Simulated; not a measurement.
# AlRu: a changed input and its effect

System: AlRu (2 atoms in the cell).
Method of the first run: DFT PBE, scalar-relativistic, plane waves, PAW, no spin polarisation.

The structure derives from an entry of the Crystallography Open Database. Text and figures count atoms from 1; the logs count them from 0 in places.

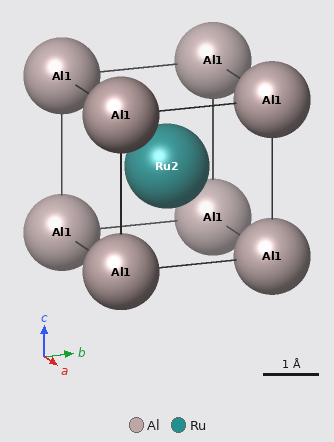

The structure (spheres-only view of the cell of the calculation, seen slightly off an axis; atoms are numbered from 1 in the order of the input).

Input, the first run:
```yaml
crystal:
  lattice:
    - [3.0041474085, 0.0, 0.0]
    - [0.0, 3.0041474085, 0.0]
    - [0.0, 0.0, 3.0041474085]
  atoms:
    - { symbol: Al, position: [0.0, 0.0, 0.0] }
    - { symbol: Ru, position: [0.5, 0.5, 0.5] }
basis:
  ecutwfc: 420
kpoints:
  mp_grid: { grid: [6, 6, 6] }
hamiltonian:
  xc: pbe
scf:
  occupations: { method: gaussian, width: 0.1 }
output:
  forces: true
  stress: true
  eigenvalues: true
```

Launched with:
```bash
dft run input.yaml --threads 2 --pin off --max-ram 5120MiB --backend cpu --events-out ev --progress --plain --runs-dir out
```

Hardware: 2 threads of AMD EPYC (Zen 3), 32 GiB of memory available, shared host.

Output, shortened to warnings, some set-up lines, iterations and results (the first run):
```
Basis set: ecut = 420 eV, 515 PW (Γ), exchange–correlation on 48×48×48 points (8 copies of the dense FFT grid, shifted against one another)
Symmetry: 48 space group operations
k-points: 20 of 216
Initial density: superposition of atomic densities (neutral atoms: chi_scale 0, normalization atom), corrected by the library's trained network
[...]
SCF iter   1: F=—  HF=-6417.471826 eV  |F-HF|=—  |Δ(HF+E_count)|=         —  Δρ=1.06e-2  dr2=9.79e-3  ethr=1.77e-3  ⟨swp⟩=5.0  Hψ=1474  notcnv=0
SCF iter   2: F=—  HF=-6417.470428 eV  |F-HF|=—  |Δ(HF+E_count)|=   1.40e-3  Δρ=5.62e-3  dr2=3.05e-3  ethr=5.15e-5  ⟨swp⟩=1.9  Hψ=458  notcnv=0
SCF iter   3: F=—  HF=-6417.469827 eV  |F-HF|=—  |Δ(HF+E_count)|=   6.01e-4  Δρ=3.20e-4  dr2=1.13e-5  ethr=1.60e-5  ⟨swp⟩=1.6  Hψ=325  notcnv=0
SCF iter   4: F=—  HF=-6417.469810 eV  |F-HF|=—  |Δ(HF+E_count)|=   1.72e-5  Δρ=9.90e-5  dr2=2.21e-6  ethr=5.94e-8  ⟨swp⟩=2.0  Hψ=445  notcnv=0
SCF iter   5: F=-6417.469810 eV  HF=-6417.469810 eV  |F-HF|=1.04e-10  |Δ(HF+E_count)|=   4.17e-7  Δρ=7.49e-6  dr2=3.63e-9  ethr=1.16e-8  ⟨swp⟩=2.5  Hψ=399  notcnv=0
SCF iter   6: F=-6417.469810 eV  HF=-6417.469810 eV  |F-HF|=6.91e-11  |Δ(HF+E_count)|=  9.08e-10  Δρ=1.91e-6  dr2=2.34e-10  ethr=1.91e-11  ⟨swp⟩=2.4  Hψ=876  notcnv=0
SCF 1 converged in 6 iterations: F = -6417.469810 eV  dr2 = 2.34e-10
SCF converged after 6 iterations
Free energy (F): -6417.469810 eV
Harris-Foulkes:  -6417.469810 eV  (|F-HF|=6.91e-11)
Internal energy: -6417.456553 eV  (E = F + TS)
E sigma→0 (E₀):  -6417.463181 eV
Entropy (-TS):   -0.013256 eV (-6.628 meV/atom)
Fermi energy:    15.746126 eV
--- Per-component energies (eV) ---
  E_band       = -124.119991
  E_kinetic    = 542.454392
  E_local      = -1809.697217  (includes V_loc(G=0)·N_el)
  E_nonlocal   = 354.455957
  E_hartree    = 642.908731
  E_xc         = -231.972230
  E_vxc        = -270.392298  (∫ρ·V_xc dr)
  E_paw        = -3929.114012  (= ΣΔE_a)
  E_vpaw       = -226.757746  (= ΣTr[D̂ρ^β])
  E_aug_tail   = -0.000169  (compensation charges beyond the density's cutoff)
  E_ewald      = -1986.492004
  E_smearing   = -0.013256  (= −TS)
  E_closure    = 0.000000  (closes the sum)
  Σ components = -6417.469810   (vs F -6417.469810, Δ=0.00e0)
--- Forces (eV/Å), atoms counted from 1 ---
  atom   1  Al    -0.00000000     0.00000000     0.00000000
  atom   2  Ru     0.00000000    -0.00000000     0.00000000
  max |Σ_I F_I| component: 4.76e-29 eV/Å
--- Stress (GPa, compression-positive) ---
       -0.120542       0.000000       0.000000
        0.000000      -0.120542      -0.000000
        0.000000       0.000000      -0.120542
  P = ⅓ Tr σ = -0.1205 GPa (-1.205 kbar)
```

For the second run the input was changed thus:
```diff
-basis:
-  ecutwfc: 420
-  mp_grid: { grid: [6, 6, 6] }
+  mp_grid: { grid: [14, 14, 14] }
+  n_extra_bands: 4
+accuracy: high
```

What does this change do to the results?

The free energy of the second run is 1.5 meV per atom higher, the joint effect of these numerical settings. The SCF takes 7 iterations against 6. The irreducible k-points go from 20 to 120.

Output, shortened to warnings, some set-up lines, iterations and results (the second run):
```
Basis set: ecut = 420 eV, 515 PW (Γ), exchange–correlation on 50×50×50 points (8 copies of the dense FFT grid, shifted against one another)
Symmetry: 48 space group operations
k-points: 120 of 2744
Initial density: superposition of atomic densities (neutral atoms: chi_scale 0, normalization atom), corrected by the library's trained network
[...]
SCF iter   1: F=—  HF=-6417.467525 eV  |F-HF|=—  |Δ(HF+E_count)|=         —  Δρ=3.59e-3  dr2=3.38e-3  ethr=1.77e-3  ⟨swp⟩=5.0  Hψ=8834  notcnv=0
SCF iter   2: F=—  HF=-6417.467031 eV  |F-HF|=—  |Δ(HF+E_count)|=   4.94e-4  Δρ=2.13e-3  dr2=1.41e-3  ethr=1.78e-5  ⟨swp⟩=2.1  Hψ=2880  notcnv=0
SCF iter   3: F=—  HF=-6417.466773 eV  |F-HF|=—  |Δ(HF+E_count)|=   2.57e-4  Δρ=2.83e-4  dr2=1.63e-5  ethr=7.42e-6  ⟨swp⟩=2.0  Hψ=2106  notcnv=0
SCF iter   4: F=—  HF=-6417.466787 eV  |F-HF|=—  |Δ(HF+E_count)|=   1.32e-5  Δρ=8.65e-5  dr2=9.20e-7  ethr=8.56e-8  ⟨swp⟩=2.0  Hψ=2133  notcnv=0
SCF iter   5: F=-6417.466787 eV  HF=-6417.466787 eV  |F-HF|=1.48e-9  |Δ(HF+E_count)|=   3.03e-8  Δρ=1.09e-5  dr2=7.15e-9  ethr=4.84e-9  ⟨swp⟩=2.4  Hψ=2725  notcnv=0
SCF iter   6: F=-6417.466787 eV  HF=-6417.466787 eV  |F-HF|=3.46e-11  |Δ(HF+E_count)|=  1.49e-10  Δρ=2.22e-6  dr2=2.39e-10  ethr=3.76e-11  ⟨swp⟩=2.6  Hψ=5368  notcnv=0
SCF iter   7: F=-6417.466787 eV  HF=-6417.466787 eV  |F-HF|=0.00e0  |Δ(HF+E_count)|=  7.28e-12  Δρ=3.77e-7  dr2=6.34e-12  ethr=1.00e-12  ⟨swp⟩=5.0  Hψ=6712  notcnv=0
SCF 1 converged in 7 iterations: F = -6417.466787 eV  dr2 = 6.34e-12
SCF converged after 7 iterations
Free energy (F): -6417.466787 eV
Harris-Foulkes:  -6417.466787 eV  (|F-HF|=0.00e0)
Internal energy: -6417.456950 eV  (E = F + TS)
E sigma→0 (E₀):  -6417.461868 eV
Entropy (-TS):   -0.009837 eV (-4.918 meV/atom)
Fermi energy:    15.870783 eV
--- Per-component energies (eV) ---
  E_band       = -123.950007
  E_kinetic    = 542.635551
  E_local      = -1810.087644  (includes V_loc(G=0)·N_el)
  E_nonlocal   = 354.555597
  E_hartree    = 643.088515
  E_xc         = -231.986495
  E_vxc        = -270.408250  (∫ρ·V_xc dr)
  E_paw        = -3929.170300  (= ΣΔE_a)
  E_vpaw       = -226.822183  (= ΣTr[D̂ρ^β])
  E_aug_tail   = -0.000169  (compensation charges beyond the density's cutoff)
  E_ewald      = -1986.492004
  E_smearing   = -0.009837  (= −TS)
  E_closure    = 0.000000  (closes the sum)
  Σ components = -6417.466787   (vs F -6417.466787, Δ=0.00e0)
--- Forces (eV/Å), atoms counted from 1 ---
  atom   1  Al    -0.00000000     0.00000000    -0.00000000
  atom   2  Ru     0.00000000     0.00000000     0.00000000
  max |Σ_I F_I| component: 2.19e-29 eV/Å
--- Stress (GPa, compression-positive) ---
       -0.023884       0.000000       0.000000
        0.000000      -0.023884       0.000000
        0.000000       0.000000      -0.023884
  P = ⅓ Tr σ = -0.0239 GPa (-0.239 kbar)
```

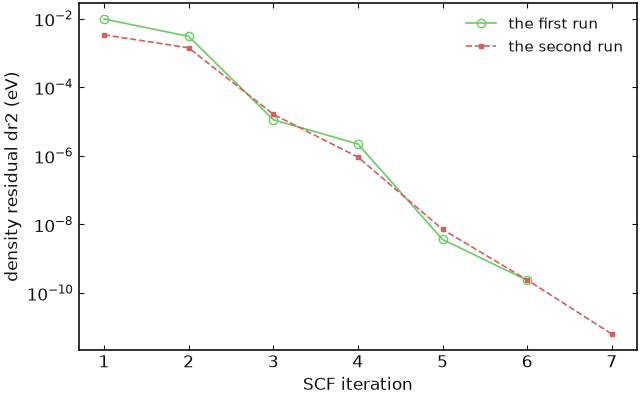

Convergence of the two runs: density residual dr2 against the SCF iteration. The first run takes 6 iterations in all, and the second run takes 7.

The two runs side by side:

| quantity | the first run | the second run |
| --- | --- | --- |
| outcome | converged | converged |
| free energy per atom (eV) | −3208.7349 | −3208.7334 |
| energy per atom, smearing taken to zero (eV) | −3208.7316 | −3208.7309 |
| gap on the mesh (eV) | 0.00 | 0.00 |
| pressure (GPa) | −0.12 | −0.02 |
| largest force (eV/Å) | 0.000 | 0.000 |
| SCF iterations | 6 | 7 |
| irreducible k-points | 20 | 120 |
| plane waves at Γ | 515 | 515 |
